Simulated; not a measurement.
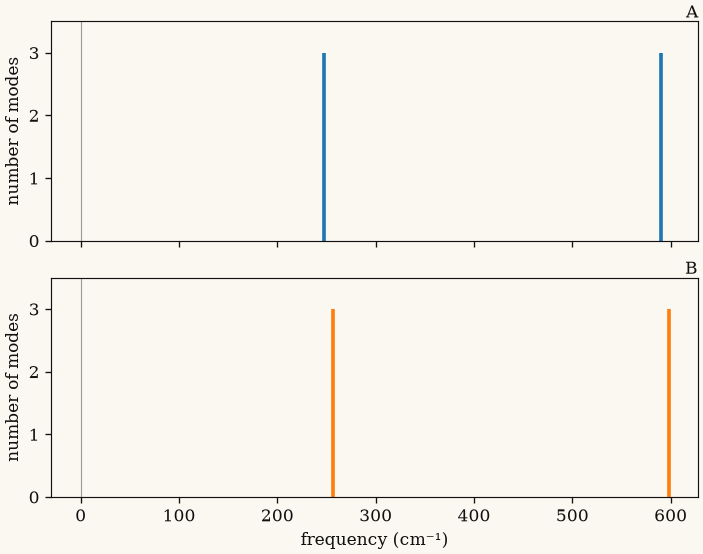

The figure compares two calculations of the zone-centre optical phonon frequencies (the three acoustic modes are left out). The first is for HfO₂, space group Fm-3m (No. 225).

Structure:
```
CELL_PARAMETERS angstrom
0.00000 2.51259 2.51259
2.51259 0.00000 2.51259
2.51259 2.51259 0.00000
ATOMIC_POSITIONS crystal
Hf 0.00000 0.00000 0.00000
O 0.25000 0.25000 0.25000
O 0.75000 0.75000 0.75000
```

Method: harmonic phonon frequencies at the zone centre with atoms at rest in the given cell, without the long-range term of polar modes, the three translations left out, imaginary frequencies are negative; plane waves with PAW datasets, Γ-centred k mesh. Level: PBEsol, no spin polarisation.

- wave cutoff: 420 eV
- k mesh: 8×8×8
- occupations: fixed
- pressure: 3 GPa
- phonon method: linear response

In the second, the cell is compressed by 0.9 % in volume, to 10.48 Å³/atom.

Q: Which of A and B is the second calculation, and what did the change do?

A: B. The highest mode rises from 589.7 to 597.9 cm⁻¹ (+1.4 %) and the lowest optical mode rises from 247.3 to 256.5 cm⁻¹ (+3.7 %). The shift of the highest mode amounts to a Grüneisen parameter of 1.51.

Of two timed runs behind this (PBEsol phonon), the shorter took 38 s of wall time and the longer 39 s, on one thread of Arm Neoverse V1. Launch command: `dft run input.yaml --threads 1 --pin off --max-ram 3072MiB --backend cpu --events-out ev --progress --plain --runs-dir out`. The hosts were shared, and the program was a development build.
